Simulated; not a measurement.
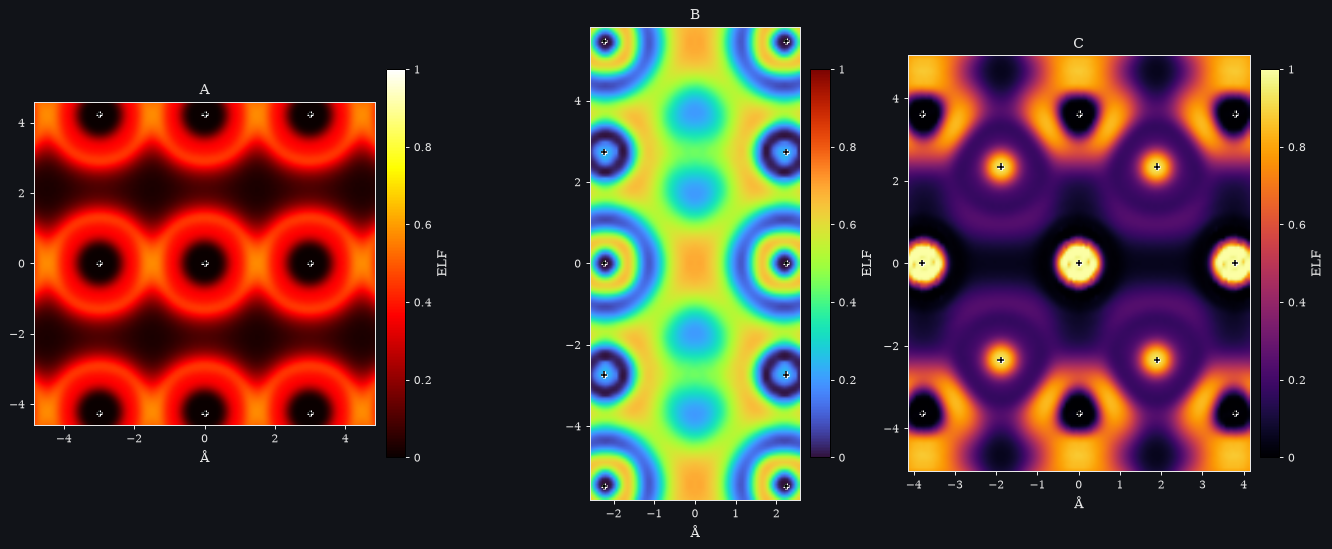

The electron localisation function of 3 systems, each on a plane through atoms (crosses mark nuclei in the plane).

These are results of an electronic-structure code, DFT PBEsol, scalar-relativistic, plane waves, PAW, not measurements.

System 1: TiAl, the (100) plane of the calculation cell. Space group Pm-3m; a cell that goes back to a database of computed crystals (as listed there, or changed since), not necessarily the ambient phase; computed without spin polarisation.

```xyz
12
Lattice="-3.1565 3.1565 0.0000 -3.1565 0.0000 3.1565 6.3129 6.3129 6.3129" Properties=species:S:1:pos:R:3 pbc="T T T"
Ti    0.0000    6.3130    6.3130
Ti    3.1565    3.1565    3.1565
Ti    3.1565    6.3129    6.3129
Ti   -3.1565    3.1565    3.1565
Ti    0.0000    0.0000    0.0000
Ti    0.0000    3.1564    3.1564
Al   -1.5782    4.7347    4.7347
Al    1.5782    1.5782    1.5782
Al    1.5782    4.7347    4.7347
Al    1.5782    7.8912    7.8912
Al    4.7347    4.7347    4.7347
Al   -1.5782    1.5782    1.5782
```

System 2: LiCu$_{2}$P$_{2}$, the (010) plane of the conventional cell. Space group I4/mmm; changed on purpose from its base cell (volume × 0.97, shape and atoms relaxed); computed pressure about 3 GPa in this cell; computed without spin polarisation.

```
CELL_PARAMETERS angstrom
3.79126 0.00000 0.00000
0.00000 3.79126 0.00000
0.00000 0.00000 9.38001
ATOMIC_POSITIONS crystal
Li 0.00000 0.00000 0.00000
Li 0.50000 0.50000 0.50000
Cu 0.00000 0.50000 0.25000
Cu 0.50000 0.00000 0.75000
Cu 0.50000 0.00000 0.25000
Cu 0.00000 0.50000 0.75000
P 0.00000 0.00000 0.38693
P 0.50000 0.50000 0.88693
P 0.00000 0.00000 0.61307
P 0.50000 0.50000 0.11307
```

System 3: Sb, the (110) plane of the conventional cell. Space group Pm-3m; computed pressure about 4 GPa in this cell; computed without spin polarisation.

**Which map belongs to which system?**

Panel A is system 3, Sb: the plane holds Sb. Sb–Sb (3.00 Å): the ELF reaches about 0.55 near the midpoint. Panel B is system 1, TiAl: the plane holds Ti and Al. Ti–Al (2.73 Å): the ELF is about 0.25 at the midpoint (no localised pair shows between them). Panel C is system 2, LiCu$_{2}$P$_{2}$: the plane holds Li, Cu and P. Cu–P (2.29 Å): the ELF peaks at about 0.80 in the valence shell of P, 0.8 Å from its nucleus, and is about 0.45 at the midpoint.

Cost: 3 timed runs behind this took 8.1 s to 2.5 min of wall time each, on 1 to 2 threads of Arm Neoverse V1 or Arm Neoverse V2. Of these: PBEsol single point (12 atoms), 65 s on 2 threads; PBEsol fixed-volume relaxation (5 atoms), 2.5 min on one thread. Launch command of the longest: `dft run input.yaml --threads 1 --pin off --max-ram 2560MiB --backend cpu --events-out ev --progress --plain --runs-dir out`. This isn't a like-for-like benchmark. The hosts were shared with other jobs. The program was a development build.
